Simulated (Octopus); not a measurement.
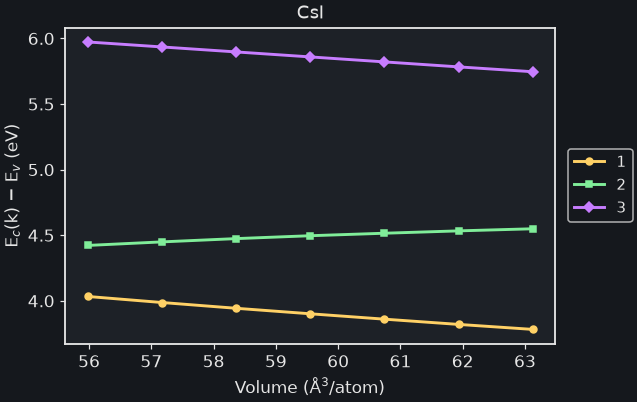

Lowest conduction level at each named k point, counted from the valence-band top at Γ. The curves are numbered.

System: rocksalt CsI, space group Fm-3m, 2 atoms in the primitive cell. The cell is scaled uniformly. Level of theory: PBE, pseudodojo_pbe (PseudoDojo 0.5, PBE), no spin polarisation, no spin-orbit coupling, 6×6×6 k mesh; code Octopus.

**Which curve belongs to which k point: L, X and Γ?**

1 is Γ; 2 is X; 3 is L. Γ falls by 0.25 eV, X rises by 0.13 eV and L falls by 0.22 eV.

**Which of these conduction levels is lowest, and does that change?**

The lowest is the one at Γ, over the whole range, so among these points the gap stays direct.

Spin-orbit coupling is left out, which matters for Cs and I. LDA, GGA and most meta-GGA functionals understate gaps. The usual form of CsI is CsCl-type.

Wall times with 2 atoms in the input: PBE single point, 4 min on one thread of Arm Neoverse V2; PBE equation of state (6 runs), 4.4 to 4.5 min each on one thread of Arm Neoverse V1. This isn't a like-for-like benchmark. The hosts were shared, so the times are rough.
